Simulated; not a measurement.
Run report: MoTe2, phonon calculation (part 2 of 2)

Continued. System: MoTe2 (P-6m2, 9 atoms in the cell). Method: DFT LDA, scalar-relativistic, plane waves, PAW; cutoff 420 eV, 12×12×1 k-mesh, Gaussian smearing of 0.05 eV. The structure derives from a Materials Project entry. The run did not end well. It belongs to a series of runs on one base structure; here: zone-centre modes of this cell by finite displacements.

Geometry of the input (Å; fractional positions):
```
3.4710  0.0000  0.0000
-1.7355  3.0060  0.0000
0.0000  0.0000  30.2065
Te 0.0000  0.0000  0.9405
Te 0.3333  0.6667  0.7129
Te 0.3333  0.6667  0.1683
Te 0.3333  0.6667  0.8317
Te 0.3333  0.6667  0.2871
Te 0.0000  0.0000  0.0595
Mo 0.0000  0.0000  0.7722
Mo 0.0000  0.0000  0.2278
Mo 0.3333  0.6667  0.0000
```

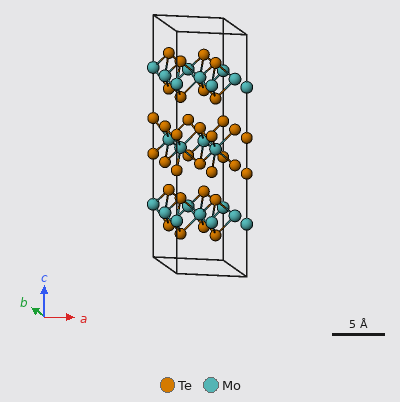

Fig. 1: The input geometry (ball-and-stick view of the 2 × 2 repeat of the cell, with the vacuum cut short, seen slightly off an axis). An atom can appear more than once, as a periodic image.

**What the program printed, continued**
```
SCF iter   1: F=—  HF=-55494.224700 eV  |F-HF|=—  |Δ(HF+E_count)|=         —  Δρ=6.30e-4  dr2=1.79e-3  ethr=1.39e-6  ⟨swp⟩=2.2  Hψ=16645  notcnv=0  defer=84
preconditioner: auto → Resta (q_TF=auto, 2.377 Å⁻¹)  ε∞=5.4  [insulator: Δε(μ)=0.835 eV  Ē_g=7.347 eV  σ=0.050 eV  W_gap=1.00  n_scr=88 (ndim 8)  ℏωp=15.4 eV  f_vac=0.317  D(μ)=0.00/eV (n_scr^D=0)  ε∞_Penn≈5.4  vacuum switching on, ρ_ref=3.9e-3 e/Å³]
SCF iter   2: F=—  HF=-55494.224447 eV  |F-HF|=—  |Δ(HF+E_count)|=   2.53e-4  Δρ=3.44e-4  dr2=3.95e-4  ethr=1.29e-6  ⟨swp⟩=2.0  Hψ=3841  notcnv=0  defer=84
SCF iter   3: F=—  HF=-55494.224394 eV  |F-HF|=—  |Δ(HF+E_count)|=   5.28e-5  Δρ=1.80e-4  dr2=1.30e-4  ethr=2.86e-7  ⟨swp⟩=2.0  Hψ=4667  notcnv=0  defer=84
SCF iter   4: F=—  HF=-55494.224381 eV  |F-HF|=—  |Δ(HF+E_count)|=   1.30e-5  Δρ=6.18e-5  dr2=5.29e-5  ethr=9.42e-8  ⟨swp⟩=2.0  Hψ=3998  notcnv=0  defer=84
SCF iter   5: F=—  HF=-55494.224375 eV  |F-HF|=—  |Δ(HF+E_count)|=   6.34e-6  Δρ=2.08e-5  dr2=2.76e-6  ethr=3.83e-8  ⟨swp⟩=2.0  Hψ=3951  notcnv=0  defer=84
SCF iter   6: F=—  HF=-55494.224571 eV  |F-HF|=—  |Δ(HF+E_count)|=   1.96e-4  Δρ=1.00e-5  dr2=7.79e-7  ethr=2.00e-9  ⟨swp⟩=2.6  Hψ=4315  notcnv=0  defer=83
SCF iter   7: F=—  HF=-55494.224571 eV  |F-HF|=—  |Δ(HF+E_count)|=   5.20e-8  Δρ=3.09e-6  dr2=3.99e-8  ethr=5.64e-10  ⟨swp⟩=2.0  Hψ=4128  notcnv=0  defer=83
SCF iter   8: F=—  HF=-55494.224571 eV  |F-HF|=—  |Δ(HF+E_count)|=   8.59e-9  Δρ=1.47e-6  dr2=4.29e-8  ethr=2.89e-11  ⟨swp⟩=2.2  Hψ=4442  notcnv=0  defer=83
SCF iter   9: F=—  HF=-55494.224571 eV  |F-HF|=—  |Δ(HF+E_count)|=   1.40e-9  Δρ=6.06e-7  dr2=2.88e-9  ethr=2.89e-11  ⟨swp⟩=2.0  Hψ=3927  notcnv=0  defer=83
SCF iter  10: F=—  HF=-55494.224571 eV  |F-HF|=—  |Δ(HF+E_count)|=  2.47e-10  Δρ=3.15e-7  dr2=1.32e-9  ethr=2.09e-12  ⟨swp⟩=2.5  Hψ=4581  notcnv=0  defer=83
SCF iter  11: F=—  HF=-55494.224571 eV  |F-HF|=—  |Δ(HF+E_count)|=  2.91e-11  Δρ=1.48e-7  dr2=2.54e-10  ethr=1.00e-12  ⟨swp⟩=2.0  Hψ=4024  notcnv=0  defer=83
SCF iter  12: F=-55494.224571 eV  HF=-55494.224571 eV  |F-HF|=7.28e-11  |Δ(HF+E_count)|=  2.91e-11  Δρ=5.30e-8  dr2=3.08e-11  ethr=1.00e-12  ⟨swp⟩=4.3  Hψ=10793  notcnv=0
SCF 5 converged in 12 iterations: F = -55494.224571 eV  dr2 = 3.08e-11
iter 1 solved again at ethr=5.85e-9 eV; its pass at ethr=3.10e-3 eV (dr2=8.08e-6 eV) is discarded
SCF iter   1: F=—  HF=-55494.224596 eV  |F-HF|=—  |Δ(HF+E_count)|=         —  Δρ=6.02e-5  dr2=6.28e-6  ethr=5.85e-9  ⟨swp⟩=3.2  Hψ=14510  notcnv=0  defer=186
preconditioner: auto → Resta (q_TF=auto, 2.377 Å⁻¹)  ε∞=5.4  [insulator: Δε(μ)=0.822 eV  Ē_g=7.346 eV  σ=0.050 eV  W_gap=1.00  n_scr=88 (ndim 8)  ℏωp=15.4 eV  f_vac=0.316  D(μ)=0.00/eV (n_scr^D=0)  ε∞_Penn≈5.4  vacuum switching on, ρ_ref=3.9e-3 e/Å³]
SCF iter   2: F=—  HF=-55494.224595 eV  |F-HF|=—  |Δ(HF+E_count)|=   5.57e-7  Δρ=3.09e-5  dr2=3.77e-6  ethr=4.55e-9  ⟨swp⟩=2.0  Hψ=4857  notcnv=0  defer=186
SCF iter   3: F=—  HF=-55494.224595 eV  |F-HF|=—  |Δ(HF+E_count)|=   3.18e-7  Δρ=2.01e-5  dr2=4.91e-7  ethr=2.73e-9  ⟨swp⟩=2.0  Hψ=3980  notcnv=0  defer=186
SCF iter   4: F=—  HF=-55494.224595 eV  |F-HF|=—  |Δ(HF+E_count)|=   5.43e-8  Δρ=5.69e-6  dr2=8.57e-8  ethr=3.56e-10  ⟨swp⟩=2.0  Hψ=4093  notcnv=0  defer=186
SCF iter   5: F=—  HF=-55494.224595 eV  |F-HF|=—  |Δ(HF+E_count)|=   9.53e-9  Δρ=1.13e-6  dr2=4.69e-9  ethr=6.21e-11  ⟨swp⟩=2.0  Hψ=4274  notcnv=0  defer=186
SCF iter   6: F=—  HF=-55494.224595 eV  |F-HF|=—  |Δ(HF+E_count)|=  2.76e-10  Δρ=4.03e-7  dr2=1.07e-9  ethr=3.40e-12  ⟨swp⟩=3.0  Hψ=4478  notcnv=0  defer=186
SCF iter   7: F=—  HF=-55494.224595 eV  |F-HF|=—  |Δ(HF+E_count)|=  7.28e-11  Δρ=1.67e-7  dr2=1.12e-10  ethr=1.00e-12  ⟨swp⟩=2.0  Hψ=4119  notcnv=0  defer=186
SCF iter   8: F=-55494.224595 eV  HF=-55494.224595 eV  |F-HF|=7.28e-11  |Δ(HF+E_count)|=  7.28e-11  Δρ=6.52e-8  dr2=2.96e-11  ethr=1.00e-12  ⟨swp⟩=4.9  Hψ=11013  notcnv=0
SCF 6 converged in 8 iterations: F = -55494.224595 eV  dr2 = 2.96e-11
  greatest PAW one-centre occupation: 0.999 electrons in one spin orbital (limit 2), on the Te atom at site 2 (counted from 0), in its partial waves of l = 2
iter 1 solved again at ethr=3.75e-7 eV; its pass at ethr=3.10e-3 eV (dr2=5.17e-4 eV) is discarded
SCF iter   1: F=—  HF=-55494.226166 eV  |F-HF|=—  |Δ(HF+E_count)|=         —  Δρ=3.50e-4  dr2=5.07e-4  ethr=3.75e-7  ⟨swp⟩=3.0  Hψ=17287  notcnv=0  defer=214
preconditioner: auto → Resta (q_TF=auto, 2.377 Å⁻¹)  ε∞=5.4  [insulator: Δε(μ)=0.832 eV  Ē_g=7.351 eV  σ=0.050 eV  W_gap=1.00  n_scr=88 (ndim 8)  ℏωp=15.4 eV  f_vac=0.317  D(μ)=0.00/eV (n_scr^D=0)  ε∞_Penn≈5.4  vacuum switching on, ρ_ref=3.9e-3 e/Å³]
SCF iter   2: F=—  HF=-55494.226100 eV  |F-HF|=—  |Δ(HF+E_count)|=   6.65e-5  Δρ=1.96e-4  dr2=1.89e-4  ethr=3.67e-7  ⟨swp⟩=2.0  Hψ=4428  notcnv=0  defer=214
SCF iter   3: F=—  HF=-55494.226079 eV  |F-HF|=—  |Δ(HF+E_count)|=   2.13e-5  Δρ=1.15e-4  dr2=4.65e-5  ethr=1.37e-7  ⟨swp⟩=2.0  Hψ=3998  notcnv=0  defer=214
SCF iter   4: F=—  HF=-55494.226073 eV  |F-HF|=—  |Δ(HF+E_count)|=   6.11e-6  Δρ=4.44e-5  dr2=1.73e-5  ethr=3.37e-8  ⟨swp⟩=2.0  Hψ=4035  notcnv=0  defer=214
SCF iter   5: F=—  HF=-55494.226071 eV  |F-HF|=—  |Δ(HF+E_count)|=   1.99e-6  Δρ=1.25e-5  dr2=6.60e-7  ethr=1.26e-8  ⟨swp⟩=2.0  Hψ=4020  notcnv=0  defer=214
SCF iter   6: F=—  HF=-55494.226265 eV  |F-HF|=—  |Δ(HF+E_count)|=   1.94e-4  Δρ=5.63e-6  dr2=3.08e-7  ethr=4.79e-10  ⟨swp⟩=2.2  Hψ=4673  notcnv=0  defer=214
SCF iter   7: F=—  HF=-55494.226265 eV  |F-HF|=—  |Δ(HF+E_count)|=   2.34e-8  Δρ=1.94e-6  dr2=2.03e-8  ethr=2.23e-10  ⟨swp⟩=2.0  Hψ=3923  notcnv=0  defer=214
SCF iter   8: F=—  HF=-55494.226265 eV  |F-HF|=—  |Δ(HF+E_count)|=  7.71e-10  Δρ=1.11e-6  dr2=1.18e-8  ethr=1.47e-11  ⟨swp⟩=3.0  Hψ=4501  notcnv=0  defer=214
SCF iter   9: F=—  HF=-55494.226265 eV  |F-HF|=—  |Δ(HF+E_count)|=   1.08e-9  Δρ=3.51e-7  dr2=4.70e-10  ethr=8.52e-12  ⟨swp⟩=2.0  Hψ=4013  notcnv=0  defer=214
SCF iter  10: F=—  HF=-55494.226265 eV  |F-HF|=—  |Δ(HF+E_count)|=  4.37e-11  Δρ=1.84e-7  dr2=2.86e-10  ethr=1.00e-12  ⟨swp⟩=5.1  Hψ=12345  notcnv=0
SCF iter  11: F=-55494.226265 eV  HF=-55494.226265 eV  |F-HF|=2.91e-11  |Δ(HF+E_count)|=  2.91e-11  Δρ=8.07e-8  dr2=6.28e-11  ethr=1.00e-12  ⟨swp⟩=3.9  Hψ=11608  notcnv=0
SCF 7 converged in 11 iterations: F = -55494.226265 eV  dr2 = 6.28e-11
iter 1 solved again at ethr=1.70e-9 eV; its pass at ethr=3.10e-3 eV (dr2=2.34e-6 eV) is discarded
SCF iter   1: F=—  HF=-55494.226288 eV  |F-HF|=—  |Δ(HF+E_count)|=         —  Δρ=2.22e-5  dr2=9.77e-7  ethr=1.70e-9  ⟨swp⟩=3.3  Hψ=15377  notcnv=0  defer=223
preconditioner: auto → Resta (q_TF=auto, 2.377 Å⁻¹)  ε∞=5.4  [insulator: Δε(μ)=0.830 eV  Ē_g=7.343 eV  σ=0.050 eV  W_gap=1.00  n_scr=88 (ndim 8)  ℏωp=15.4 eV  f_vac=0.317  D(μ)=0.00/eV (n_scr^D=0)  ε∞_Penn≈5.4  vacuum switching on, ρ_ref=3.9e-3 e/Å³]
SCF iter   2: F=—  HF=-55494.226288 eV  |F-HF|=—  |Δ(HF+E_count)|=   9.43e-8  Δρ=1.14e-5  dr2=3.62e-7  ethr=7.08e-10  ⟨swp⟩=2.0  Hψ=5081  notcnv=0  defer=223
SCF iter   3: F=—  HF=-55494.226288 eV  |F-HF|=—  |Δ(HF+E_count)|=   2.07e-8  Δρ=6.60e-6  dr2=1.01e-7  ethr=2.63e-10  ⟨swp⟩=2.0  Hψ=4021  notcnv=0  defer=223
SCF iter   4: F=—  HF=-55494.226288 eV  |F-HF|=—  |Δ(HF+E_count)|=   6.20e-9  Δρ=1.39e-6  dr2=1.41e-8  ethr=7.35e-11  ⟨swp⟩=2.1  Hψ=4077  notcnv=0  defer=223
SCF iter   5: F=—  HF=-55494.226288 eV  |F-HF|=—  |Δ(HF+E_count)|=  8.15e-10  Δρ=5.04e-7  dr2=1.40e-9  ethr=1.02e-11  ⟨swp⟩=2.3  Hψ=4283  notcnv=0  defer=223
SCF iter   6: F=—  HF=-55494.226288 eV  |F-HF|=—  |Δ(HF+E_count)|=  1.16e-10  Δρ=2.34e-7  dr2=4.70e-10  ethr=1.02e-12  ⟨swp⟩=2.2  Hψ=5280  notcnv=0  defer=223
SCF iter   7: F=-55494.226288 eV  HF=-55494.226288 eV  |F-HF|=4.37e-11  |Δ(HF+E_count)|=  4.37e-11  Δρ=9.50e-8  dr2=4.18e-11  ethr=1.00e-12  ⟨swp⟩=3.8  Hψ=11935  notcnv=0
SCF 8 converged in 7 iterations: F = -55494.226288 eV  dr2 = 4.18e-11
  greatest PAW one-centre occupation: 0.999 electrons in one spin orbital (limit 2), on the Te atom at site 1 (counted from 0), in its partial waves of l = 2
iter 1 solved again at ethr=3.48e-7 eV; its pass at ethr=3.10e-3 eV (dr2=4.80e-4 eV) is discarded
SCF iter   1: F=—  HF=-55494.226194 eV  |F-HF|=—  |Δ(HF+E_count)|=         —  Δρ=3.56e-4  dr2=5.22e-4  ethr=3.48e-7  ⟨swp⟩=3.0  Hψ=16747  notcnv=0  defer=226
preconditioner: auto → Resta (q_TF=auto, 2.377 Å⁻¹)  ε∞=5.4  [insulator: Δε(μ)=0.829 eV  Ē_g=7.342 eV  σ=0.050 eV  W_gap=1.00  n_scr=88 (ndim 8)  ℏωp=15.4 eV  f_vac=0.316  D(μ)=0.00/eV (n_scr^D=0)  ε∞_Penn≈5.4  vacuum switching on, ρ_ref=3.9e-3 e/Å³]
SCF iter   2: F=—  HF=-55494.226128 eV  |F-HF|=—  |Δ(HF+E_count)|=   6.62e-5  Δρ=2.04e-4  dr2=2.14e-4  ethr=3.48e-7  ⟨swp⟩=2.0  Hψ=4790  notcnv=0  defer=226
Step cancelled. What follows is not a result of the run: it is the report of the last solve that finished, which converged after 7 SCF iterations.
Free energy (F): -55494.226288 eV
Harris-Foulkes:  -55494.226288 eV  (|F-HF|=4.37e-11)
Internal energy: -55494.226288 eV  (E = F + TS)
E sigma→0 (E₀):  -55494.226288 eV
Fermi energy:    7.648845 eV
--- Per-component energies (eV) ---
  E_band       = -2430.642139
  E_kinetic    = 2428.301749
  E_local      = -102038.218728  (includes V_loc(G=0)·N_el)
  E_nonlocal   = -1380.282888
  E_hartree    = 51312.213772
  E_xc         = -1295.846021
  E_vxc        = -1322.381266  (∫ρ·V_xc dr)
  E_paw        = -36332.115216  (= ΣΔE_a)
  E_vpaw       = -2742.487680  (= ΣTr[D̂ρ^β])
  E_aug_tail   = -0.001018  (compensation charges beyond the density's cutoff)
  E_ewald      = 31806.231646
  E_core_change = 5.490416  (= ΣΔE_core)
  E_smearing   = -0.000000  (= −TS)
  E_closure    = 0.000000  (closes the sum)
  Σ components = -55494.226288   (vs F -55494.226288, Δ=0.00e0)
--- Forces (eV/Å), atoms counted from 1 ---
  atom   1  Te    -0.00000000     0.00017674     0.00027470
  atom   2  Te     0.00000000    -0.00000133     0.00054288
  atom   3  Te    -0.00000000     0.11396337     0.14653281
  atom   4  Te     0.00000000    -0.00000030    -0.00151139
  atom   5  Te    -0.00000000     0.00548262    -0.01828877
  atom   6  Te     0.00000000    -0.00177117    -0.00375113
  atom   7  Mo    -0.00000000     0.00000660     0.00043722
  atom   8  Mo     0.00000000    -0.11657089    -0.12349346
  atom   9  Mo     0.00000000    -0.00128725    -0.00072284
  max |Σ_I F_I| component: 2.00e-5 eV/Å
End of that report.
Error: SIGTERM received: cancelled by the caller after 2 completed SCF iterations
```

**Outcome**

| quantity | value |
| --- | --- |
| outcome | stopped at the time limit |
| space group (tolerance 0.01 Å) | P-6m2 (187) |
| wall time | 10 min (CPU time 20 min) |
| peak memory | 1.6 GiB |

**What went wrong**

The run was cut off by its time limit, so the output is incomplete.
